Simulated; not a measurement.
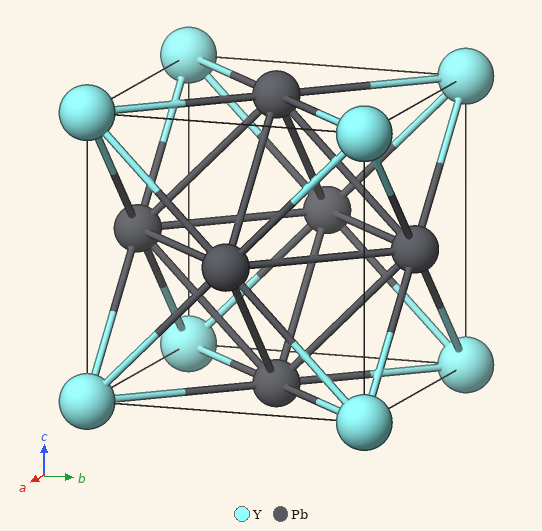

Ball-and-stick drawing of the structure, looking slightly off an axis. The parallelepiped is the conventional unit cell. Cell: a = 4.81 Å, b = 4.81 Å, c = 4.81 Å, α = 90.00°, β = 90.00°, γ = 90.00°.

Provenance: a structure as deposited in the Crystallography Open Database. Earlier steps of the study may have refined or changed the cell and positions. The program was used for an electronic-structure calculation on it.

> What is this?

The material is YPb3. The lattice is primitive cubic and the space group Pm-3m (No. 221). The prototype is Cu₃Au (L1₂) type. It has 4 atoms to the cell (1 Y, 3 Pb). Each Y atom is coordinated by twelve Pb in a cuboctahedral arrangement at about 3.4 Å. The Pb atoms are each bonded to eight Pb and four Y in a cuboctahedral arrangement (about 3.4 Å to Pb, 3.4 Å to Y). The bonds build a three-dimensional framework.

Results below were computed with DFT PBEsol, scalar-relativistic, plane waves, PAW; the settings were E_cut = 420 eV, k-grid 10×10×10, Gaussian smearing of 0.1 eV, no spin polarisation.

> What does the calculation say: metal or gapped?

No gap: in this calculation bands cross the Fermi level.

> How are the electrons shared out in a Bader analysis?

Y +1.39 e; Pb -0.46 e.

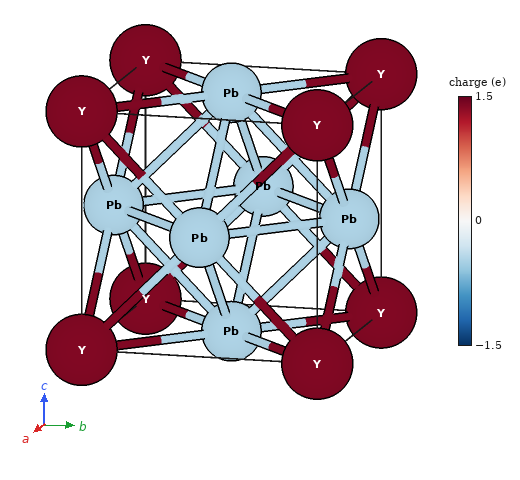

The atoms coloured by those charges. The run's cell of 4 atoms is drawn.

> Does this geometry sit at a stationary point of the energy?

Yes. All forces vanish to within 0.01 eV/Å. The pressure is 0.0 GPa, close to zero.

A run of the PBEsol single point behind this (4 atoms in its input) took 51 s of wall time on one thread of Arm Neoverse V2, with a peak memory of 0.55 GiB. The command was `dft run input.yaml --threads 1 --pin off --max-ram 2560MiB --backend cpu --events-out ev --progress --plain --runs-dir out`. The host was shared, and the program was a development build.
